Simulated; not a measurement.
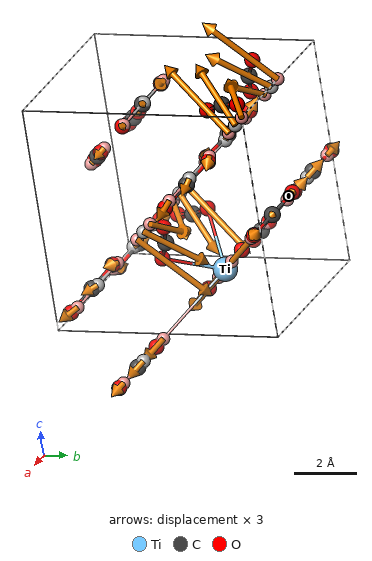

This is a relaxation of a defect cell of composition TiC$_{15}$O$_{32}$. The starting structure is drawn faded, the final one solid; orange arrows show the displacements, magnified 3 times.

The picture is a ball-and-stick view of the cell of the calculation (origin shifted), seen slightly off an axis.

Case: Ti on a C site (a), charge +0, atoms relaxed at the host's cell.

The calculation used DFT PBE+D3(BJ), scalar-relativistic, plane waves, PAW. (plane-wave cutoff 420 eV; k-point mesh 2 × 2 × 2; occupations gaussian; smearing width 0.01 eV; collinear spin; atoms relaxed in a fixed cell; force threshold 0.025 eV/Å; at most 45 steps)

Q: Describe the change and its energy.

A: The largest moves, 1.08 Å, are those of O atoms. Largest moves by element: O 1.08 Å, C 0.89 Å. Ti stays in place. The cell stays as it was. Some distances before and after: O–Ti 3.283 → 2.280 Å, O–Ti 1.169 → 1.759 Å, O–Ti 3.104 → 3.428 Å, C–O 1.169 → 1.192 Å. New near contacts form: O–Ti (3.28 → 2.28 Å). Bond angles that change, for instance: O–C–O 180.0° → 171.7°, O–C–O 180.0° → 173.5°. After 16 geometry steps the energy has fallen by 25.535 eV per cell of the calculation. Largest force component: 47 eV/Å at the start, 0.018 eV/Å at the end. The program noted that the starting moments weren't kept.

The PBE+D3(BJ) relaxation behind this (48 atoms in its input) took 6.1 min of wall time on 4 threads of Intel Xeon 6975P-C (Granite Rapids), with a peak memory of 3.5 GiB. The command was `dft run input.yaml --threads 4 --pin off --max-ram 6144MiB --backend cpu --events-out ev --progress --plain --runs-dir out`. The machine was shared, so the time is rough. The program was a development build.
